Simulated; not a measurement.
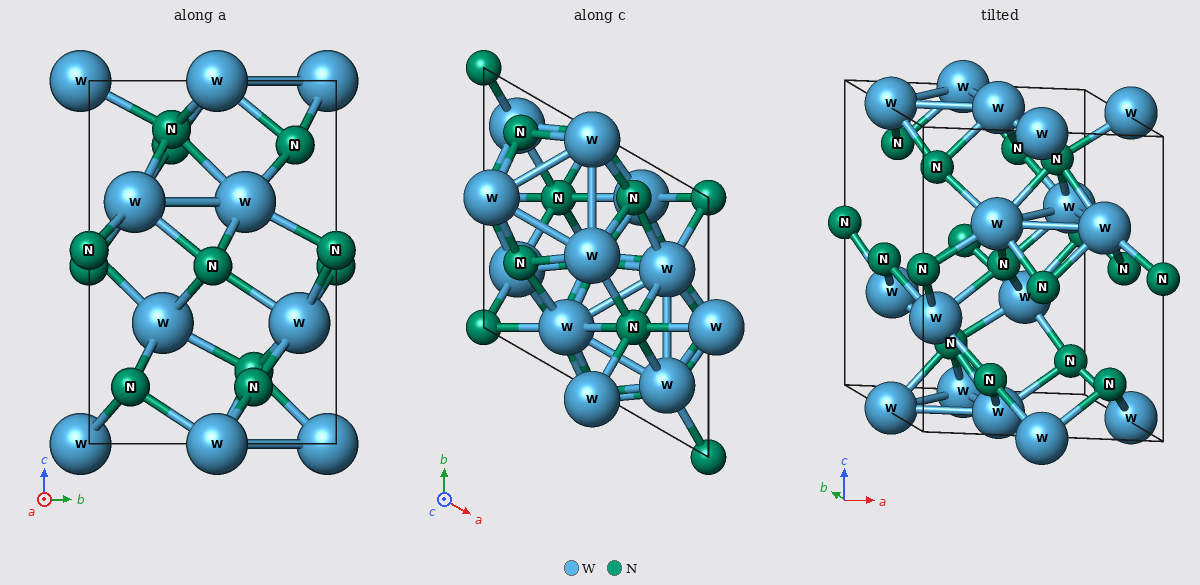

This ball-and-stick model is shown along the a axis, along the c axis and slightly off an axis. The conventional unit cell is drawn as a box.

Question: Formula?

Answer: W3N4. The cell holds 9 W, 12 N, counting shared atoms by their share.

Question: Name the lattice type.

Answer: Rhombohedral (trigonal R) lattice; the crystal system is trigonal.

Question: Does the bonding give isolated units, chains, sheets or a framework?

Answer: The bonds build a three-dimensional framework.

Its origin is a structure as deposited in the Crystallography Open Database. This is the structure after a relaxation with DFT PBE, scalar-relativistic, plane waves, PAW.
